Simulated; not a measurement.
**Single-point calculation, with input and output: TiO (part 2 of 2)**

Continued. System: TiO (slab, 24 atoms in the cell). Method: DFT PBE, scalar-relativistic, plane waves, PAW, no spin polarisation; cutoff 420 eV, 9×9×1 k-mesh, Gaussian smearing of 0.1 eV. The structure derives from a Materials Project entry. It belongs to a series of runs on one base structure; here: (0 0 1) slab cut from the bulk.

Geometry of the input (Å; fractional positions):
```
5.0176  0.0000  0.0000
-2.5088  4.3454  0.0000
0.0000  0.0000  25.0597
Ti 0.6667  0.3333  0.2993
Ti 0.3333  0.6667  0.2993
Ti 0.0000  0.0000  0.3566
O  0.3934  0.0000  0.3566
O  -0.0000  0.3934  0.3566
O  0.6066  0.6066  0.3566
Ti 0.6667  0.3333  0.4140
Ti 0.3333  0.6667  0.4140
Ti 0.0000  0.0000  0.4713
O  0.3934  0.0000  0.4713
O  -0.0000  0.3934  0.4713
O  0.6066  0.6066  0.4713
Ti 0.6667  0.3333  0.5287
Ti 0.3333  0.6667  0.5287
Ti 0.0000  0.0000  0.5860
O  0.3934  0.0000  0.5860
O  -0.0000  0.3934  0.5860
O  0.6066  0.6066  0.5860
Ti 0.6667  0.3333  0.6434
Ti 0.3333  0.6667  0.6434
Ti 0.0000  0.0000  0.7007
O  0.3934  0.0000  0.7007
O  -0.0000  0.3934  0.7007
O  0.6066  0.6066  0.7007
```

## Output, continued
```
  k-point 0: bands = ["-53.2548", "-53.2200", "-53.1824", "-53.1504", "-52.9424", "-52.8718", "-52.8149", "-52.7339", "-52.7284", "-52.6777", "-52.6603", "-52.5641", "-29.8980", "-29.7077", "-29.6863", "-29.6863", "-29.6350", "-29.6135", "-29.6135", "-29.4951", "-29.4125", "-29.4125", "-29.3479", "-29.3479", "-29.3333", "-29.3333", "-29.2644", "-29.2328", "-29.1756", "-29.1756", "-29.1611", "-29.1452", "-29.1452", "-29.1387", "-29.1387", "-29.1281", "-29.0737", "-29.0568", "-29.0568", "-29.0067", "-29.0067", "-28.9673", "-28.9673", "-28.8988", "-28.7345", "-28.7345", "-28.7154", "-28.5770", "-16.7791", "-16.3274", "-16.0039", "-15.6425", "-15.6425", "-15.4731", "-15.4731", "-15.4129", "-15.4129", "-13.7749", "-12.8776", "-12.8776", "-3.8485", "-3.4787", "-3.1457", "-3.0050", "-3.0050", "-2.7690", "-2.7690", "-2.5357", "-2.5357", "-2.5272", "-2.4841", "-2.4005", "-2.4005", "-1.9697", "-1.9697", "-1.6389", "-1.6389", "-1.3465", "-1.2803", "-0.9469", "-0.8713", "-0.8713", "-0.7982", "-0.7982", "-0.7633", "-0.6621", "-0.6621", "0.0844", "0.1082", "0.1082", "0.6265", "0.9170", "0.9170", "1.3326", "1.8894", "1.8894", "2.1302", "3.1519", "3.3485", "3.3485", "3.8373", "3.8373", "4.0356", "4.3843", "4.3843", "4.4949", "4.4949", "4.5403", "4.6525", "4.8136", "4.8136", "5.3589", "5.6255", "5.6382", "5.6382", "5.8735", "5.8735", "5.9735", "5.9735", "6.0350", "6.0350", "6.1155", "6.1155", "6.2003", "6.4044", "6.4044", "6.4092", "6.4092", "6.4295", "6.4476", "6.5961", "6.5961"]
  k-point 1: bands = ["-53.2528", "-53.2182", "-53.1843", "-53.1523", "-52.9404", "-52.8737", "-52.8150", "-52.7335", "-52.7269", "-52.6780", "-52.6621", "-52.5641", "-29.8961", "-29.7136", "-29.6942", "-29.6839", "-29.6345", "-29.6177", "-29.6093", "-29.4987", "-29.4051", "-29.4025", "-29.3514", "-29.3454", "-29.3375", "-29.3303", "-29.2663", "-29.2331", "-29.1780", "-29.1766", "-29.1647", "-29.1440", "-29.1417", "-29.1370", "-29.1359", "-29.1304", "-29.0753", "-29.0558", "-29.0531", "-29.0041", "-28.9962", "-28.9798", "-28.9697", "-28.8974", "-28.7467", "-28.7331", "-28.7113", "-28.5768", "-16.7356", "-16.2955", "-15.9878", "-15.6520", "-15.6465", "-15.4941", "-15.4805", "-15.4360", "-15.4203", "-13.7444", "-12.8983", "-12.8851", "-3.8388", "-3.4589", "-3.1786", "-3.0650", "-2.9844", "-2.8364", "-2.7140", "-2.6727", "-2.5372", "-2.4624", "-2.4299", "-2.4216", "-2.3657", "-1.9773", "-1.9586", "-1.6419", "-1.6272", "-1.4378", "-1.3102", "-1.0849", "-0.8737", "-0.8548", "-0.8013", "-0.7707", "-0.7203", "-0.6703", "-0.5938", "-0.0568", "0.0299", "0.2289", "0.6269", "0.8756", "0.9807", "1.3179", "1.8942", "1.9463", "2.2050", "3.1773", "3.3419", "3.3782", "3.7361", "3.8265", "3.9707", "4.2669", "4.3265", "4.3582", "4.4747", "4.7116", "4.8164", "4.8484", "4.9674", "5.3264", "5.5659", "5.6505", "5.7212", "5.7965", "5.8861", "5.9853", "6.0138", "6.0388", "6.0789", "6.1127", "6.1179", "6.3002", "6.3054", "6.3502", "6.4136", "6.4355", "6.4612", "6.4811", "6.5905", "6.6025"]
  k-point 2: bands = ["-53.2471", "-53.2128", "-53.1898", "-53.1575", "-52.9347", "-52.8789", "-52.8154", "-52.7331", "-52.7220", "-52.6788", "-52.6671", "-52.5643", "-29.8898", "-29.7298", "-29.7123", "-29.6722", "-29.6350", "-29.6254", "-29.5961", "-29.5085", "-29.3981", "-29.3793", "-29.3636", "-29.3528", "-29.3310", "-29.3206", "-29.2715", "-29.2332", "-29.1855", "-29.1802", "-29.1747", "-29.1526", "-29.1442", "-29.1389", "-29.1157", "-29.1111", "-29.0807", "-29.0523", "-29.0456", "-29.0069", "-28.9984", "-28.9769", "-28.9741", "-28.8946", "-28.7703", "-28.7295", "-28.7080", "-28.5764", "-16.6125", "-16.2054", "-15.9436", "-15.6892", "-15.6560", "-15.5572", "-15.5011", "-15.4965", "-15.4387", "-13.6574", "-12.9610", "-12.9032", "-3.8099", "-3.4089", "-3.2631", "-3.2035", "-2.9665", "-2.9492", "-2.8870", "-2.6494", "-2.4763", "-2.4535", "-2.3922", "-2.2553", "-2.2053", "-1.9909", "-1.9490", "-1.7137", "-1.6476", "-1.6122", "-1.3715", "-1.3029", "-1.1093", "-0.8894", "-0.8742", "-0.7526", "-0.6010", "-0.5633", "-0.4152", "-0.2853", "-0.0302", "0.3427", "0.6141", "0.7754", "1.1343", "1.2445", "1.8851", "2.1371", "2.3747", "3.2418", "3.3251", "3.4632", "3.5153", "3.7840", "3.9257", "4.1233", "4.2282", "4.3580", "4.4383", "4.6994", "4.8712", "4.9365", "5.2128", "5.3203", "5.5184", "5.7285", "5.7955", "5.8603", "5.8873", "5.9573", "5.9938", "6.0164", "6.1609", "6.1861", "6.2614", "6.2842", "6.2941", "6.3478", "6.4227", "6.4413", "6.4947", "6.5321", "6.6032", "6.6140"]
  k-point 11: bands = ["-53.2182", "-53.2182", "-53.1851", "-53.1851", "-52.9062", "-52.9062", "-52.8164", "-52.7333", "-52.6933", "-52.6933", "-52.6818", "-52.5648", "-29.8230", "-29.8230", "-29.7180", "-29.6529", "-29.5887", "-29.5887", "-29.5629", "-29.5629", "-29.4734", "-29.4734", "-29.3777", "-29.3219", "-29.2852", "-29.2423", "-29.2423", "-29.2323", "-29.2323", "-29.2014", "-29.2014", "-29.1748", "-29.1748", "-29.1224", "-29.1224", "-29.0648", "-29.0584", "-29.0584", "-29.0546", "-29.0068", "-29.0011", "-29.0011", "-28.8862", "-28.8636", "-28.8636", "-28.7115", "-28.7105", "-28.5767", "-16.0286", "-16.0286", "-15.8205", "-15.7731", "-15.7731", "-15.6607", "-15.6607", "-15.6531", "-15.5922", "-13.2234", "-13.2234", "-13.0610", "-3.4216", "-3.4216", "-3.1975", "-3.1975", "-3.1090", "-2.9665", "-2.9665", "-2.8956", "-2.8506", "-2.8506", "-2.5767", "-2.3020", "-2.1525", "-2.1525", "-1.8314", "-1.6280", "-1.5680", "-1.4760", "-1.4760", "-1.1282", "-0.9205", "-0.9205", "-0.8185", "-0.8185", "-0.7178", "-0.6620", "-0.6620", "-0.2925", "-0.2473", "-0.2473", "0.6253", "0.6253", "1.1427", "1.9911", "2.0366", "2.0366", "2.9034", "3.4432", "3.4432", "3.4439", "3.7220", "3.7220", "3.8483", "3.9433", "4.1363", "4.1363", "4.2457", "4.2457", "4.6345", "5.1084", "5.1084", "5.5991", "5.8113", "5.8113", "5.8779", "5.9693", "5.9693", "6.0681", "6.0681", "6.1537", "6.2303", "6.2607", "6.2607", "6.3594", "6.4096", "6.5049", "6.5049", "6.5808", "6.5808", "6.6579", "6.6579", "6.7755"]
```

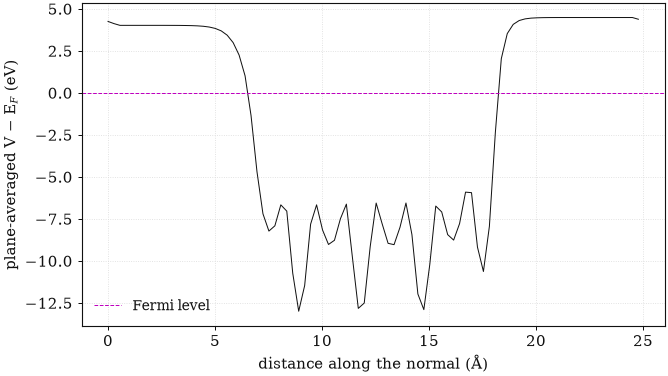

**Figure 1.** Plane average of the electrostatic potential energy of an electron across the cell, from the Fermi level. The vacuum level lies 4.49 eV above the Fermi level on the upper side and 4.02 eV on the lower.

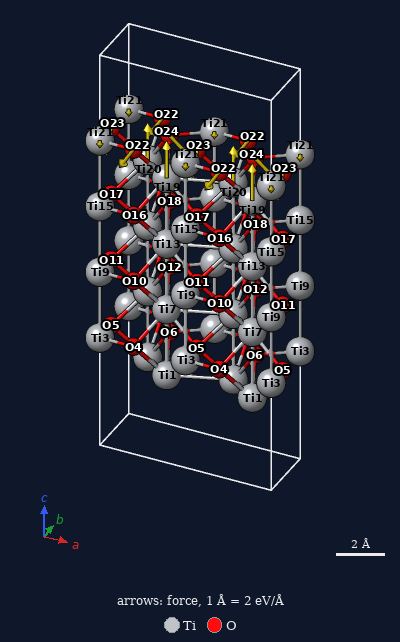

**Figure 2.** Forces on the atoms as yellow arrows (ball-and-stick view of the 2 × 1 repeat of the cell, with the vacuum cut short, seen slightly off an axis; atoms are numbered from 1 in the order of the input); the smallest are left out. The largest act on Ti19, Ti20 (3.34 eV/Å); O22, O23, O24 (2.62 eV/Å). The geometry is not a stationary point of this energy.

## Summary

| quantity | value |
| --- | --- |
| outcome | converged |
| electrons treated | 216 |
| free energy | −36830.3191 eV |
| work function, top face | 4.49 eV |
| work function, bottom face | 4.02 eV |
| Fermi energy | 4.684 eV |
| gap on the k-point mesh | none (metallic) |
| work function (upper face) | 4.49 eV |
| largest force (length of the vector) | 3.339 eV/Å |
| wall time | 30 s (CPU time 58 s) |
| peak memory | 1.4 GiB |

Hardware: 2 threads of Intel Xeon 6975P-C (Granite Rapids). The host was shared, and the program was a development build.
